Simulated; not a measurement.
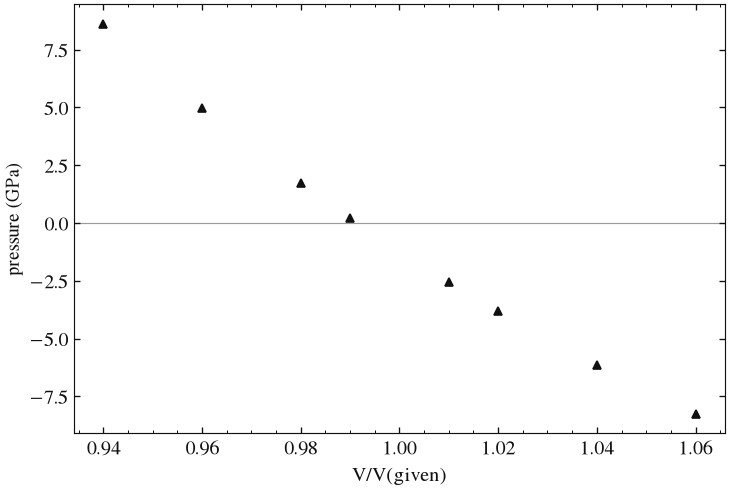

The figure shows the pressure against V/V(given).

Method: periodic Kohn-Sham DFT of a crystal at fixed atoms, scaled to the stated factor times the given cell; pressure positive in compression. Level: PBEsol.

Q: For which of these solids was it computed?
A. RbH, Fm-3m (No. 225), 27.5 Å³/atom
B. LaSe, Fm-3m (No. 225), 27.7 Å³/atom
C. WSe₂, P6_3/mmc (No. 194), 20.3 Å³/atom

A: C, WSe₂: pressure from −8.3 GPa to 8.6 GPa. The others give: LaSe, pressure from −4.678 GPa to 2.252 GPa; RbH, pressure from −1.133 GPa to −0.177 GPa.

For LaSe, limits of the calculation: no spin-orbit coupling on heavy atoms.

For RbH, limits of the calculation: the volumes run don't bracket the minimum of the energy, so any equilibrium value is extrapolated.

For WSe₂, limits of the calculation: field gradient without spin-orbit coupling on heavy atoms; no spin-orbit coupling on heavy atoms; shape and atomic fractions are frozen while scaling, which makes layered, chain and framework solids too stiff.

Cost: 16 timed runs behind this (inputs of 2 to 6 atoms) took 2.8 to 47 s of wall time each (median 11 s), on 1 to 2 threads of Intel Xeon 6975P-C (Granite Rapids) or Intel Xeon Platinum 8488C (Sapphire Rapids). The hosts were shared, so the times are rough. The program was a development build.
